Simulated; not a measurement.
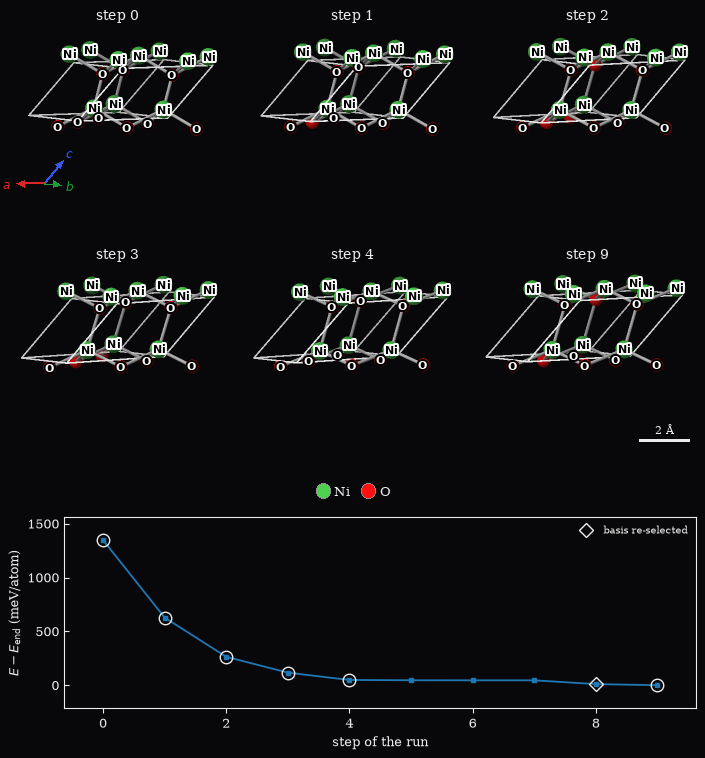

Frames of a relaxation of solid NiO (set up in P1), marked on the history of the run. Style: ball-and-stick. Shown: the conventional cell (2 times the calculation's cell), from a free direction. Lengths and directions refer to the drawn axes.

Case: all O atoms moved 0.8 Å in one direction; relaxed back.

The calculation used an electronic-structure code, DFT PBEsol, scalar-relativistic, plane waves, PAW.

Input file:
```yaml
crystal:
  lattice:
    - [0.0, 2.0580571402, 2.0580571402]
    - [2.0580571402, 0.0, 2.0580571402]
    - [2.0580571402, 2.0580571402, 0.0]
  atoms:
    - { symbol: Ni, position: [-0.1330569412, 0.0350741089, -0.0347952066], spin: 1.14 }
    - { symbol: O, position: [0.6330569412, 0.4649258911, 0.5347952066], spin: 0.2 }
basis:
  ecutwfc: 420
kpoints:
  mp_grid: { grid: [14, 14, 14] }
hamiltonian:
  xc: pbesol
scf:
  occupations: { method: gaussian, width: 0.15 }
output:
  forces: true
  stress: true
  eigenvalues: true
  populations: true
magnetization:
  spin_polarized: true
relax:
  adjacent_minimum: "off"
  f_tol: 0.01
  max_steps: 80
  cell: { stress_tol: 0.1 }
```

Launched with:
```bash
dft run input.yaml --threads 1 --pin off --max-ram 2560MiB --backend cpu --events-out ev --progress --plain --runs-dir out
```

> Describe the path.

The run was cut off at its time limit before the relaxation converged, so the last structure is only a point on the way. The largest moves relative to the cell, 0.13 Å, are those of Ni1 and O2. Ni1 goes along [−1 0 −3]. By element the largest moves are Ni 0.13 Å, O 0.13 Å. The drawn cell changes as follows: a 4.116 → 4.697 Å (+14.1 %), b 4.116 → 3.476 Å (−15.5 %), c 2.911 → 3.382 Å (+16.2 %), β 135.0° → 136.1°; the volume changes by +9.9 %. Among the contacts that change: Ni1–O2 1.425 → 1.893 Å, Ni1–O2 (another image) 2.207 → 1.905 Å, Ni1–O2 (another image) 1.793 → 1.892 Å. Bond angles that change, for instance: O2–Ni1–O2 92.7° → 100.6°, Ni1–O2–Ni1 92.8° → 100.6°, Ni1–O2–Ni1 137.5° → 131.7°. The space group (tolerance 0.01 Å) goes from Cm (No. 8) to Imm2 (No. 44). The energy falls by 1349 meV per atom in 8 accepted moves (9 points after the start). Largest force component: 15 eV/Å at the start, 0.0067 eV/Å at the end. The pressure goes from 91.82 to 2.30 GPa. The SCF was repeated once at an unchanged geometry on a basis and grid sized afresh for the cell, which shifted the energy by 34.9 meV per atom at most. The program noted that the starting moments weren't kept. The run took 14 min on 1 thread of Intel(R) Xeon(R) 6975P-C (Granite Rapids), with other jobs on the host, peak memory 1.3 GiB. Energy changes below include the shifts from bases selected anew. From step 0 to 1: Ni and O atoms move most (0.02 Å), volume +8.5 %, energy −720 meV per atom. From step 1 to 2: Ni and O atoms move most (0.03 Å), volume +2.2 %, energy −365 meV per atom. From step 2 to 3: Ni and O atoms move most (0.03 Å), volume −1.5 %, energy −147 meV per atom. From step 3 to 4: Ni and O atoms move most (0.05 Å), volume −2.4 %, energy −68.1 meV per atom. From step 4 to 9: Ni and O atoms move most (0.02 Å), volume +3.1 %, energy −48.9 meV per atom.

```csv
step,"E − E(0), meV/atom","largest force component, eV/Å","pressure, GPa","volume, Å³/atom",note
0,0.00,15.0240,91.82,8.717,
1,-720.26,7.3331,38.39,9.458,
2,-1084.81,2.8451,11.00,9.667,
3,-1232.09,1.1189,2.38,9.519,
4,-1300.18,0.2652,2.27,9.292,
5,-1302.95,0.0050,-1.22,9.421,
6,-1303.49,0.0047,0.30,9.379,
7,-1303.47,0.0006,0.03,9.384,
8,-1338.35,0.0108,4.71,9.384,"same geometry, new basis"
9,-1349.04,0.0067,2.30,9.579,
```
